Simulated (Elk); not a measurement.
# InAs: single-point calculation

The run: single-point calculation of InAs (F-43m, 2 atoms in the cell). Method and program: DFT, TB-mBJ exchange potential with LDA correlation, all-electron APW+lo, Dirac cores, scalar-relativistic bands; ground state, no spin polarisation (Elk 11.2.3 (patched build)).

The structure derives from an entry of the Crystallography Open Database. Its volume is 0.97 times that of the source entry. It belongs to a series of runs on one base structure; here: TB-mBJ, volume scaled by 0.97.

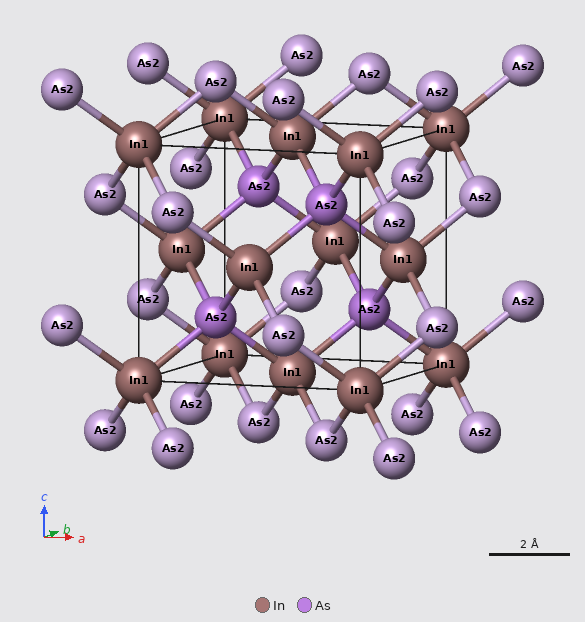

Fig. 1: The input geometry (ball-and-stick view of the cell 4 times as large as that of the calculation, set on its symmetry axes, seen slightly off an axis; neighbours outside the cell are drawn fainter; atoms are numbered from 1 in the order of the input). Near neighbours in the crystal (not all of them lie inside the picture): In has 4 As at 2.59 Å; As has 4 In at 2.59 Å.

The input (elk.in):
```
tasks
  0

xctype
  100 208 12

rgkmax
  7.5

gmaxvr
  14.0

lmaxapw
  9

lmaxo
  7

lmaxi
  2

nrmtscf
  1.5

lradstp
  4

nempty
  5

epspot
  0.6

epsengy
  1e-07

maxscl
  120

swidth
  0.001

mixtype
  1

beta0
  0.15

sppath
  './'

avec
  0.00000000000 5.64558149062 5.64558149062
  5.64558149062 0.00000000000 5.64558149062
  5.64558149062 5.64558149062 0.00000000000

atoms
  2
  'In.in'
  1
  0.000000000000 0.000000000000 0.000000000000   0.000 0.000 0.000
  'As.in'
  1
  0.750000000000 0.750000000000 0.750000000000   0.000 0.000 0.000

ngridk
  8 8 8
```

Launch command:
```bash
OMP_NUM_THREADS=1 elk
```

Standard output:
```
┌─────────────────────────────────┐
│ Elk code version 11.2.3 started │
└─────────────────────────────────┘

Info(readinput): the functional depends on the density's gradient
 twice the muffin-tin radial points are taken where nrmtscf is not given

┌──────────────────┐
│ Current task : 0 │
└──────────────────┘

Warning(gndstate): core states of species 1 leak from the muffin-tin :   0.4708338793E-03

Warning(gndstate): core states of species 2 leak from the muffin-tin :   0.4976003303E-03

┌──────────────────┐
│ Elk code stopped │
└──────────────────┘
```

INFO.OUT (set-up, first and last loops):
```
┌─────────────────────────┐
│ Elk code version 11.2.3 │
└─────────────────────────┘

All units are atomic (Hartree, Bohr, etc.)

┌─────────────────────────────────────────────────┐
│ Ground-state run starting from atomic densities │
└─────────────────────────────────────────────────┘

Lattice vectors :
   0.000000000       5.645581491       5.645581491
   5.645581491       0.000000000       5.645581491
   5.645581491       5.645581491       0.000000000

Reciprocal lattice vectors :
 -0.5564692776      0.5564692776      0.5564692776
  0.5564692776     -0.5564692776      0.5564692776
  0.5564692776      0.5564692776     -0.5564692776

Unit cell volume      :    359.8786125
Brillouin zone volume :   0.6892607808

Muffin-tin inner radius fraction :   0.1000000000E-01

Nuclei treated as point charges

Species : 1 (In)
 parameters loaded from : In.in
 name : indium
 nuclear charge    :   -49.00000000
 electronic charge :    49.00000000
 atomic mass :    209300.4102
 muffin-tin radius :    2.360000000
 number of radial points in muffin-tin :    897
 inner part over the whole radius :   0.9406067134E-02
 number on inner part of muffin-tin    :    641
 approximate nuclear radius :   0.8768807633E-04
 number of mesh points to nuclear radius :    337
 atomic positions (lattice), magnetic fields (Cartesian) :
  1 :   0.00000000  0.00000000  0.00000000    0.00000000  0.00000000  0.00000000

Species : 2 (As)
 parameters loaded from : As.in
 name : arsenic
 nuclear charge    :   -33.00000000
 electronic charge :    33.00000000
 atomic mass :    136573.7220
 muffin-tin radius :    2.180000000
 number of radial points in muffin-tin :    749
 inner part over the whole radius :   0.9693293368E-02
 number on inner part of muffin-tin    :    533
 approximate nuclear radius :   0.7712558785E-04
 number of mesh points to nuclear radius :    271
 atomic positions (lattice), magnetic fields (Cartesian) :
  1 :   0.75000000  0.75000000  0.75000000    0.00000000  0.00000000  0.00000000

Total number of atoms per unit cell :    2
Total muffin-tin volume :    98.45536910
 ratio of muffin-tin to unit cell volume :   0.2735793840

Spin treatment :
 spin-unpolarised

Number of Bravais lattice symmetries :   48
Number of crystal symmetries         :   24
Crystal has no inversion symmetry
Complex Hermitian eigensolver will be used

k-point grid :      8     8     8
k-point offset :    0.000000000       0.000000000       0.000000000
k-point set is reduced with full crystal symmetry group
Total number of k-points :       43

Muffin-tin radius times maximum |G+k| :    7.500000000
 using average radius
Maximum |G+k| for APW functions       :    3.303964758
Maximum (1/2)|G+k|²                   :    5.458091560
Maximum |G| for potential and density :    14.00000000
Constant for pseudocharge density :    8
 order of it for each species :   15  15
 order of it for pair densities of each species (exact exchange by exxq0 0: 16) :   12  10
Radial integration step length :    4

G-vector grid sizes :     36    36    36
Number of G-vectors :    16625

Maximum angular momentum used for
 APW functions            :    9
 outer part of muffin-tin :    7
 inner part of muffin-tin :    2

Total nuclear charge    :   -82.00000000
Total core charge       :    48.00000000
Total valence charge    :    34.00000000
Total excess charge     :    0.000000000
Total electronic charge :    82.00000000

Effective Wigner radius, rₛ :    1.015666649

Number of empty states         :     10
Total number of valence states :     28
Total number of core states    :     48

Third-order local-orbitals added for an l without core states : T
Total number of local-orbitals :     37

Using Libxc version 7.0.0
Exchange-correlation functional :    100   208    12
 mgga_x_tb09; lda_c_pw
 gradient requirement :    6
 meta-GGA
 potential-only functional

Smearing type :    3
 Fermi-Dirac
Smearing width :   0.1000000000E-02
Effective electronic temperature (K) :    315.7750248

Mixing type :    1
 Adaptive linear mixing

Kohn-Sham potential initialised from atomic data

┌──────────────────────────────┐
│ Self-consistent loop started │
└──────────────────────────────┘

┌─────────────────┐
│ Loop number : 1 │
└─────────────────┘

Energies :
 Fermi                       :    -0.44108924054135
 sum of occupied eigenvalues :     -5128.0206562721
 electron kinetic            :      8651.1623655370
 core electron kinetic       :      8177.4566517773
 Coulomb                     :     -16676.258250942
 Coulomb potential           :     -13105.046133526
 nuclear-nuclear             :     -823.41516097290
 electron-nuclear            :     -18614.756421029
 Hartree                     :      2761.9133310599
 Madelung                    :     -10123.735184179
 xc potential                :     -674.13688828307
 exchange                    :      0.0000000000000
 correlation                 :      0.0000000000000
 electron entropic           :    -0.15172141538460E-04
 total energy                :     -8025.0959005775

Charges :
 core                        :    48.00000000
 valence                     :    34.00000000
 interstitial                :    2.137716372
 muffin-tins (core leakage)
  species : 1 (In)
   atom 1                    :    47.35678152     (  0.1819587257E-03)
  species : 2 (As)
   atom 1                    :    32.50550210     (  0.1379409434E-03)
 total in muffin-tins        :    79.86228363
 total calculated charge     :    81.99949546
 total charge                :    82.00000000
 error                       :   0.5045371505E-03

Tran-Blaha '09 constant c :    1.412460064

[... loops left out ...]

┌──────────────────┐
│ Loop number : 24 │
└──────────────────┘

Energies :
 Fermi                       :     0.20591211283473
 sum of occupied eigenvalues :     -4859.1085836217
 electron kinetic            :      8500.3336015447
 core electron kinetic       :      8111.8315534183
 Coulomb                     :     -16400.445147020
 Coulomb potential           :     -13028.766150452
 nuclear-nuclear             :     -823.41516097290
 electron-nuclear            :     -18141.126013126
 Hartree                     :      2564.0960270784
 Madelung                    :     -9886.0620717943
 xc potential                :     -330.67603471410
 exchange                    :      0.0000000000000
 correlation                 :      0.0000000000000
 electron entropic           :    -0.50427684169045E-11
 total energy                :     -7900.1115454758

Charges :
 core                        :    48.00000000
 valence                     :    34.00000000
 interstitial                :    4.194749187
 muffin-tins (core leakage)
  species : 1 (In)
   atom 1                    :    46.83243120     (  0.4708338793E-03)
  species : 2 (As)
   atom 1                    :    30.97281961     (  0.4976003303E-03)
 total in muffin-tins        :    77.80525081
 total calculated charge     :    81.99889769
 total charge                :    82.00000000
 error                       :   0.1102312542E-02

Tran-Blaha '09 constant c :    1.229863012

┌──────────────────────────────┐
│ Self-consistent loop stopped │
└──────────────────────────────┘

Warning : core states of species 1 leak from the muffin-tin :   0.4708338793E-03

Warning : core states of species 2 leak from the muffin-tin :   0.4976003303E-03

Wrote STATE.OUT
```

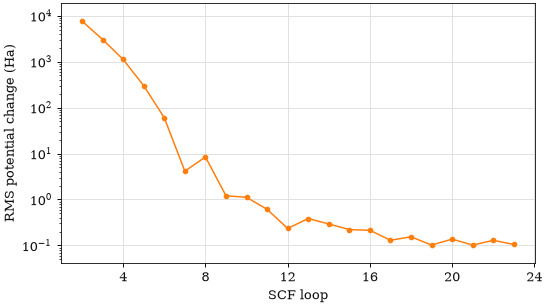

Fig. 2: Convergence of the self-consistent field: RMS potential change against the SCF loop. The residual lingers near 0.15 from about step 12 to 23 before it falls again.

Key numbers:

- outcome: converged
- space group (tolerance 0.01 Å): F-43m (216)
- energy without exchange and correlation: −7900.111545 hartree
- Fermi energy: 0.205912 hartree
- gap on the k-point mesh: 0.97 eV
- hardware: 1 thread of Arm Neoverse V2, 24 GiB of memory available, shared host
- wall time: 64 s
- peak memory: 0.07 GiB

The program warns: core states of species 1 leak from the muffin-tin; core states of species 2 leak from the muffin-tin.
